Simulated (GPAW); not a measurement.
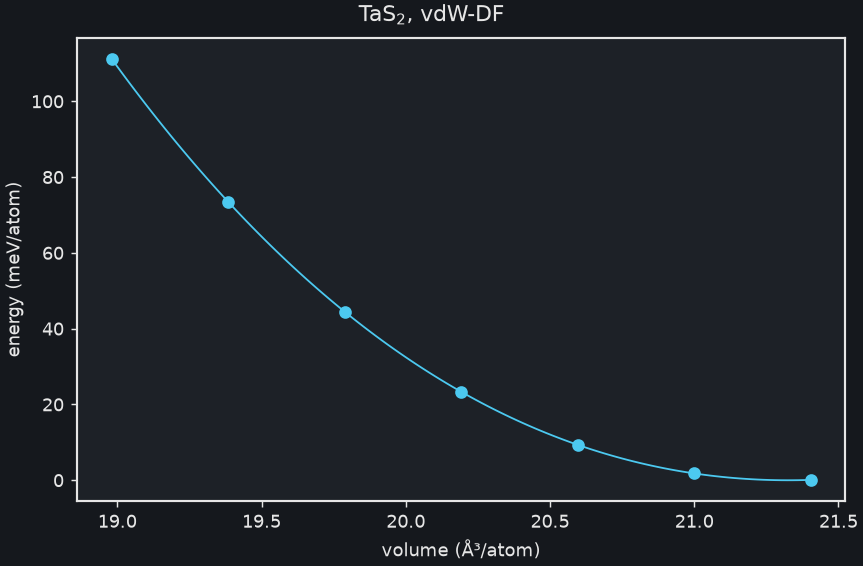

The picture above shows the energy against volume for TaS₂, space group P6_3/mmc (No. 194).

The given structure:
```
Ta S
1.0
     3.33852    0.00000    0.00000
    -1.66926    2.89124    0.00000
     0.00000    0.00000   12.55107
Ta S
2 4
Direct
  0.00000 0.00000 0.75000
  0.00000 0.00000 0.25000
  0.33333 0.66667 0.37347
  0.66667 0.33333 0.87347
  0.66667 0.33333 0.62653
  0.33333 0.66667 0.12653
```

Computed with GPAW 26.7.0: PAW DFT in plane waves, on a grid or in atomic orbitals, no spin polarisation; energies at scaled volumes of the given cell, shape and fractions fixed, counted from the fit's minimum, third-order Birch-Murnaghan fit. Level: vdW-DF.

k mesh 6×6×2; occupations Fermi–Dirac; smearing width 0.05 eV; potentials GPAW PAW data sets (gpaw data 1.2.1); wave cutoff 600 eV; program settings basis pw.

This calculation gives: equilibrium volume 21.33 Å³/atom and bulk modulus 113 GPa.

Now the level changes from vdW-DF to optB88-vdW. How do these quantities change?

The equilibrium volume falls from 21.33 to 20.59 Å³/atom (−3.5 %) and the bulk modulus rises from 113 to 123 GPa (+8.8 %).

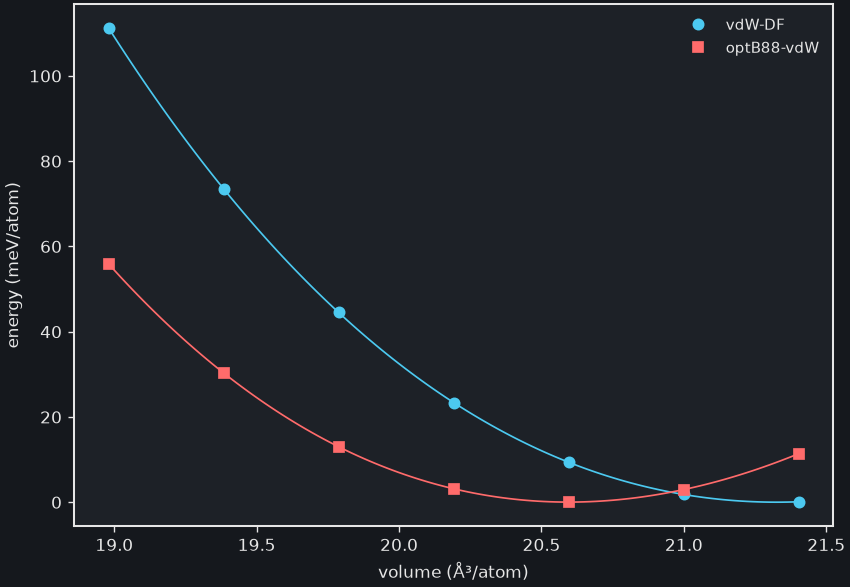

The two results together.

For vdW-DF, limits of the calculation: coarse k mesh; the fit and the printed pressures may not fully agree, or the minimum may lie near the end of the range; the atomic fractions, and in a volume scan the shape, are frozen while scaling, which makes layered, chain and framework solids too stiff.

For optB88-vdW, limits of the calculation: coarse k mesh; the atomic fractions, and in a volume scan the shape, are frozen while scaling, which makes layered, chain and framework solids too stiff.

V0 and the bulk modulus come from third-order Birch–Murnaghan fits.

Wall time of the runs with 6 atoms in the input: optB88-vdW equation of state, 4.8 min on one thread of Arm Neoverse V2; vdW-DF equation of state, 6.4 min on one thread of Arm Neoverse V1. The times give a sense of scale, and aren't a controlled comparison. The hosts were shared with other jobs, which can slow a run.
